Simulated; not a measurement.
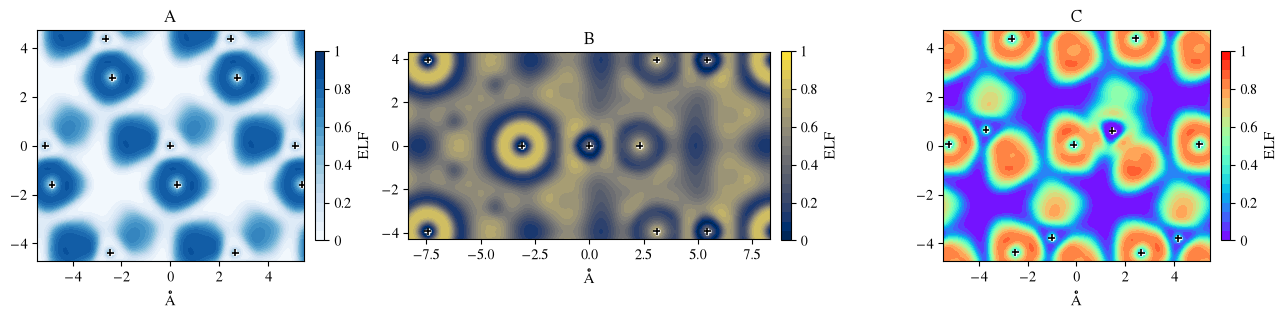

The ELF of 3 systems, each on a plane through atoms (crosses mark nuclei in the plane).

These are results of DFT PBE, scalar-relativistic, plane waves, PAW, not measurements.

System 1: LaAl₄Ni, the (101) plane of the conventional cell. Space group Cmcm; computed without spin polarisation.

```yaml
crystal:
  lattice:
    - [4.16576, 0.00000, 0.00000]
    - [0.00000, 15.97155, 0.00000]
    - [0.00000, 0.00000, 6.70288]
  atoms:
    - { symbol: Al, position: [0.00000, 0.50000, 0.00000] }
    - { symbol: Al, position: [0.50000, 0.00000, 0.00000] }
    - { symbol: Al, position: [0.00000, 0.50000, 0.50000] }
    - { symbol: Al, position: [0.50000, 0.00000, 0.50000] }
    - { symbol: Al, position: [0.00000, 0.07960, 0.75000] }
    - { symbol: Al, position: [0.50000, 0.57960, 0.75000] }
    - { symbol: Al, position: [0.00000, 0.92040, 0.25000] }
    - { symbol: Al, position: [0.50000, 0.42040, 0.25000] }
    - { symbol: Al, position: [0.00000, 0.69229, 0.94525] }
    - { symbol: Al, position: [0.50000, 0.19229, 0.94525] }
    - { symbol: Al, position: [0.00000, 0.30771, 0.05475] }
    - { symbol: Al, position: [0.50000, 0.80771, 0.05475] }
    - { symbol: Al, position: [0.00000, 0.30771, 0.44525] }
    - { symbol: Al, position: [0.50000, 0.80771, 0.44525] }
    - { symbol: Al, position: [0.00000, 0.69229, 0.55475] }
    - { symbol: Al, position: [0.50000, 0.19229, 0.55475] }
    - { symbol: La, position: [0.00000, 0.11423, 0.25000] }
    - { symbol: La, position: [0.50000, 0.61423, 0.25000] }
    - { symbol: La, position: [0.00000, 0.88577, 0.75000] }
    - { symbol: La, position: [0.50000, 0.38577, 0.75000] }
    - { symbol: Ni, position: [0.00000, 0.77465, 0.25000] }
    - { symbol: Ni, position: [0.50000, 0.27465, 0.25000] }
    - { symbol: Ni, position: [0.00000, 0.22535, 0.75000] }
    - { symbol: Ni, position: [0.50000, 0.72535, 0.75000] }
```

System 2: Si₇PO₁₆ (cell with a defect), the (111) plane of the calculation cell. Spin-polarised.

```
P Si O
1.0
    -5.02630    5.02630    0.00000
     5.02630    5.02630    0.00000
     0.00000    0.00000   -7.37174
P Si O
1 7 16
Direct
  0.50000 0.00000 0.50000
  0.00000 0.00000 0.00885
  0.00000 0.50000 0.50000
  0.50000 0.50000 0.99115
  0.74707 0.25519 0.24770
  0.24481 0.24707 0.75230
  0.25293 0.74481 0.24770
  0.75519 0.75293 0.75230
  0.56756 0.18480 0.37532
  0.07693 0.17374 0.88515
  0.08228 0.66848 0.37416
  0.57640 0.67422 0.86757
  0.67374 0.42307 0.11485
  0.16848 0.41772 0.62584
  0.17422 0.92360 0.13243
  0.68480 0.93244 0.62468
  0.82578 0.07640 0.13243
  0.31520 0.06756 0.62468
  0.32626 0.57693 0.11485
  0.83152 0.58228 0.62584
  0.91772 0.33152 0.37416
  0.42360 0.32578 0.86757
  0.43244 0.81520 0.37532
  0.92307 0.82626 0.88515
```

System 3: SiO₂, the (111) plane of the calculation cell. Space group I-42d; a structure from a database of computed crystals, not necessarily the ambient phase.

```cif
data_structure
_symmetry_space_group_name_H-M 'P 1'
_symmetry_Int_Tables_number 1
_cell_length_a 7.1083
_cell_length_b 7.1083
_cell_length_c 7.3717
_cell_angle_alpha 90.000
_cell_angle_beta 90.000
_cell_angle_gamma 90.000
_cell_volume 372.47
loop_
_atom_site_label
_atom_site_type_symbol
_atom_site_fract_x
_atom_site_fract_y
_atom_site_fract_z
_atom_site_occupancy
Si1 Si 0.50000 0.00000 0.50000 1
Si2 Si 0.00000 0.00000 0.00000 1
Si3 Si 0.00000 0.50000 0.50000 1
Si4 Si 0.50000 0.50000 0.00000 1
Si5 Si 0.75000 0.25000 0.25000 1
Si6 Si 0.25000 0.25000 0.75000 1
Si7 Si 0.25000 0.75000 0.25000 1
Si8 Si 0.75000 0.75000 0.75000 1
O1 O 0.57876 0.17124 0.37500 1
O2 O 0.07876 0.17124 0.87500 1
O3 O 0.07876 0.67124 0.37500 1
O4 O 0.57876 0.67124 0.87500 1
O5 O 0.67124 0.42124 0.12500 1
O6 O 0.17124 0.42124 0.62500 1
O7 O 0.17124 0.92124 0.12500 1
O8 O 0.67124 0.92124 0.62500 1
O9 O 0.82876 0.07876 0.12500 1
O10 O 0.32876 0.07876 0.62500 1
O11 O 0.32876 0.57876 0.12500 1
O12 O 0.82876 0.57876 0.62500 1
O13 O 0.92124 0.32876 0.37500 1
O14 O 0.42124 0.32876 0.87500 1
O15 O 0.42124 0.82876 0.37500 1
O16 O 0.92124 0.82876 0.87500 1
```

**Match each panel to its system.**

Panel A is system 3, SiO₂: the plane holds Si and O. Si–O (1.63 Å): the ELF peaks at about 0.85 between the atoms; a short, strongly polar bond. Panel B is system 1, LaAl₄Ni: the plane holds Al, La and Ni. Al–Ni (2.33 Å): the ELF peaks at about 0.65 between the atoms. Panel C is system 2, Si₇PO₁₆: the plane holds P, Si and O. Si–O (1.63 Å): the ELF peaks at about 0.85 between the atoms: a shared but strongly polarised pair.

Wall-clock times: PBE single point (24 atoms), 0.98 s on 8 threads of Arm Neoverse V2; PBE relaxation (24 atoms), 15 s on 8 threads of Arm Neoverse V2; PBE cell relaxation (12 atoms), 80 s on 8 threads of Arm Neoverse N1. Launch command of the longest: `dft run input.yaml --threads 8 --pin off --max-ram 14336MiB --backend cpu --events-out ev --progress --plain --runs-dir out`. The times give a sense of scale, and aren't a controlled comparison. The hosts were shared, so the times are rough. The program was a development build.
